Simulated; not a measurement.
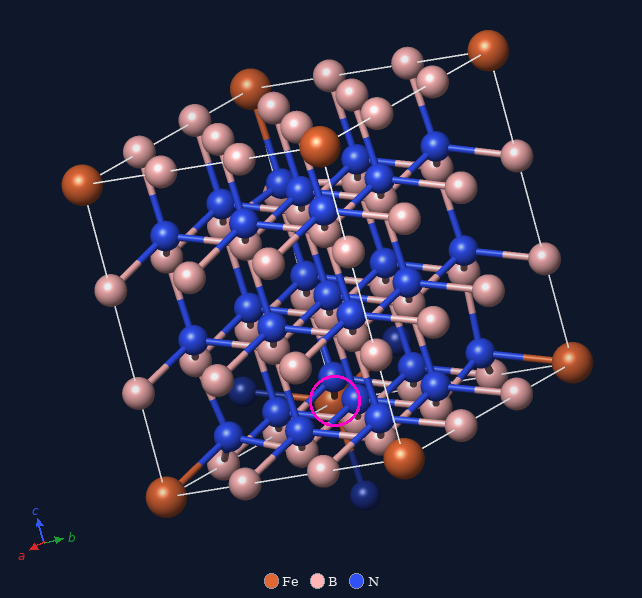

An orthographic ball-and-stick view of the structure, slightly off an axis. The wireframe shows the simulation cell. The neighbours of the ringed atom that lie outside the box are added in fainter colours.

The composition is FeB26N27.

### What lies around B?

Four N in a tetrahedral arrangement.

### Describe the bonded network.

The bonds build a three-dimensional framework.

Its origin is a structure as deposited in the Crystallography Open Database, repeated into a supercell with a point defect put in. The atoms were relaxed in a fixed cell with DFT, PBE, plane-wave PAW, scalar-relativistic.

At this level of theory the cell isn't at rest (compressed, at 12 GPa), so its distances can differ from those at equilibrium, the more so the softer the solid.

Run time: the run behind this (54 atoms in its input) needed 6.2 min of wall time on one thread of Arm Neoverse V2. The host was shared, and the program was a development build.
